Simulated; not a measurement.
Read the following structure.

```
Al Ga N
1.0
     5.47850    0.00000    0.00000
     0.00000    3.16498    0.00000
    -0.00649    0.00000   11.03470
Al Ga N
2 6 8
Direct
  0.33271 0.50000 0.21183
  0.33267 0.50000 0.67784
  0.66509 0.50000 0.91154
  0.66513 0.50000 0.44553
  0.16845 0.00000 0.91158
  0.16849 0.00000 0.44557
  0.83385 0.00000 0.67819
  0.83389 0.00000 0.21217
  0.65998 0.50000 0.15634
  0.65994 0.50000 0.62235
  0.17370 0.00000 0.15728
  0.17366 0.00000 0.62330
  0.83380 0.00000 0.85500
  0.83384 0.00000 0.38899
  0.33272 0.50000 0.84997
  0.33276 0.50000 0.38396
```

Give a crystallographic description of this input.

Formula: AlGa₃N₄. Symmetry: Pm (No. 6), primitive monoclinic lattice. It has 16 atoms to the cell (2 Al, 6 Ga, 8 N). About every Al there are four N in a tetrahedral arrangement at 1.89 to 1.90 Å. The numbers of neighbours within bonding distance are Ga 3 to 4 (mean 3.7) and N 3 to 4 (mean 3.8). The contacts within bonding distance build AlGa3N4 layers parallel to (001).

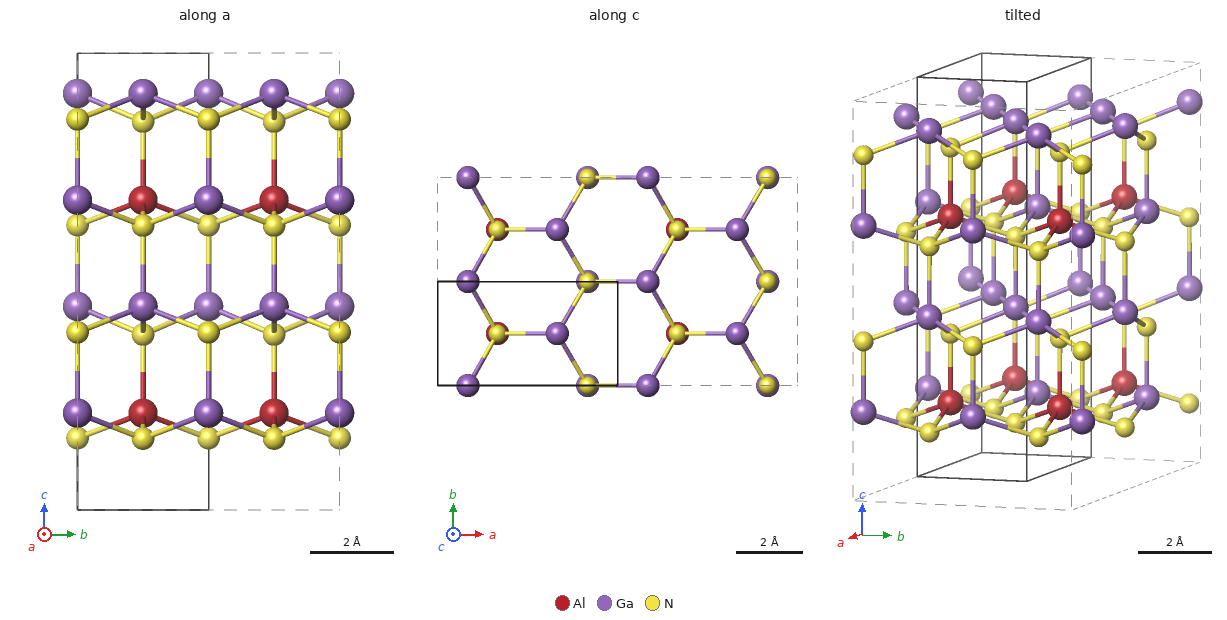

Crystal structure, ball-and-stick style, seen along the a axis, along the c axis and slightly off an axis. The picture spans 2×2×1 cells, one conventional unit cell being drawn with solid lines.

Provenance: a structure listed in the Materials Project. The crystal was then opened or pressed together across a cut. It was the input of a calculation with the program.

At this level of theory the run's own cell isn't at rest (forces up to 1.7 eV/Å), so its distances can differ from those at equilibrium, the more so the softer the solid.

The PBEsol single point behind this (16 atoms in its input) took 37 s (wall time) on 2 threads of Arm Neoverse V2, with a peak memory of 0.73 GiB. Launch command: `dft run input.yaml --threads 2 --pin off --max-ram 5120MiB --backend cpu --events-out ev --progress --plain --runs-dir out`. The host was shared, so the time is rough. The program was a development build.
